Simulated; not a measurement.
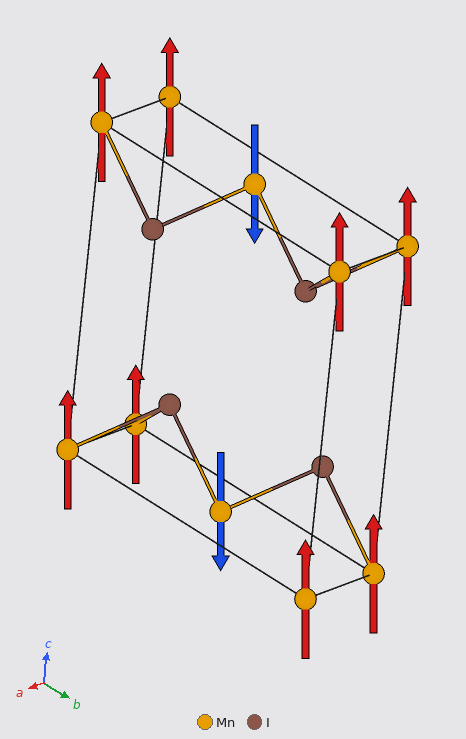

Ball-and-stick drawing of the structure, looking slightly off an axis. The cell (the run's own, in a reduced setting) is outlined; an atom on or near a face, edge or corner is repeated at each equivalent position. Arrows are the site magnetic moments above 0.25 μB (those induced on non-metal atoms are left out); longer means larger, and red and blue are up and down (without spin-orbit coupling the axis itself is arbitrary).

This is the state reached for MnI2. All computed values are from DFT PBE, scalar-relativistic, plane waves, PAW. Settings: 420 eV cutoff, k-points about 0.18 Å⁻¹ apart, Gaussian smearing of 0.05 eV, collinear spins.

Classify the order and state the moments.

Answer. Antiferromagnetic (within this cell). Site moments: 1 Mn +4.4 μB and 1 Mn −4.4 μB. The net spin moment of the whole cell is 0.0 μB.

The structure comes from a structure as deposited in the Crystallography Open Database. Earlier steps of the study, as a rule a relaxation of our own, may have changed the cell and positions, so they can lie some per cent off the listed ones. A calculation with the program used it as input.

A run of the PBE single point behind this (6 atoms in its input) needed 98 s of wall time on 4 threads of Arm Neoverse V2, with a peak memory of 3.8 GiB. Command: `dft run input.yaml --threads 4 --pin off --max-ram 9216MiB --backend cpu --events-out ev --progress --plain --runs-dir out`. The host was shared with other jobs. The program was a development build.
